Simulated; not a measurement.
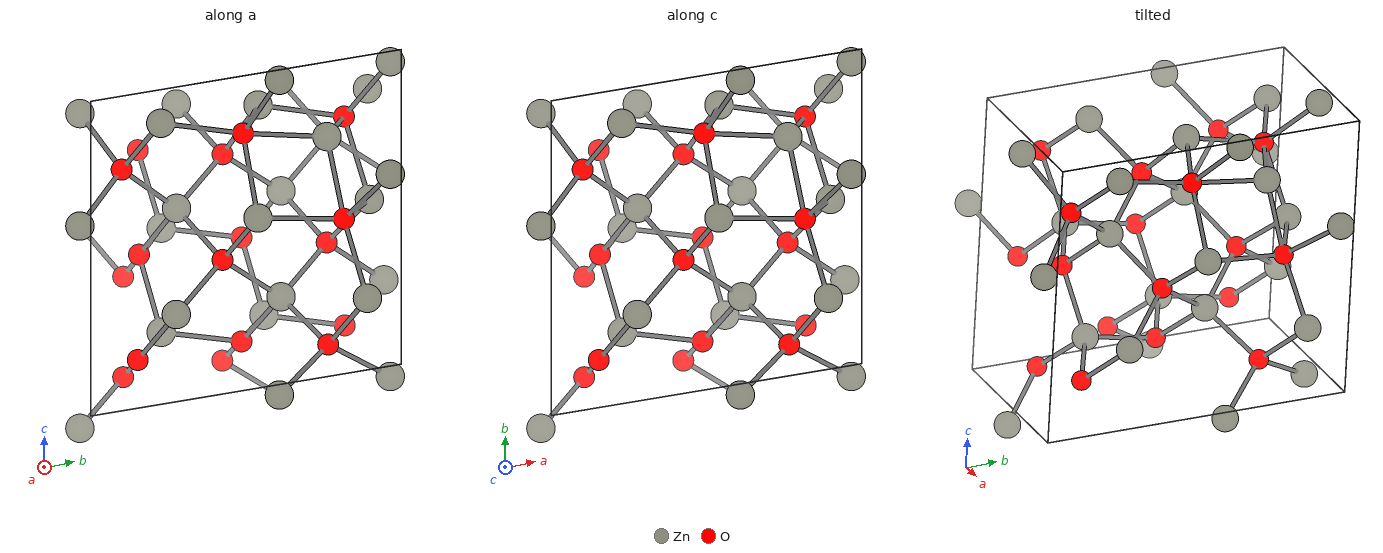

The image is a ball-and-stick drawing of a crystal, viewed along the a axis, along the c axis and slightly off an axis. The frame is the simulation cell; atoms at its boundary are shown with their periodic copies. Cell: a = 7.764 Å, b = 7.764 Å, c = 7.764 Å, α = 78.63°, β = 78.63°, γ = 78.63°.

The compound is Zn$_{19}$O$_{18}$. Space group R3m (No. 160), lattice rhombohedral (trigonal R). Cell content: 19 Zn, 18 O, that is 1 formula unit. The numbers of neighbours within bonding distance are Zn 3 to 4 (mean 3.9) and O 4 to 5 (mean 4.2). Some metal-metal contacts may not be counted. The bonds build a three-dimensional framework.

The cell started as a structure listed in the Materials Project, repeated into a supercell with a point defect put in. The atoms were relaxed in a fixed cell with DFT PBE, scalar-relativistic, plane waves, PAW.

Cost: the PBE relaxation behind this (37 atoms in its input) needed 5 min of wall time on 4 threads of Arm Neoverse V2, with a peak memory of 1.9 GiB. The host was shared with other jobs. The program was a development build.
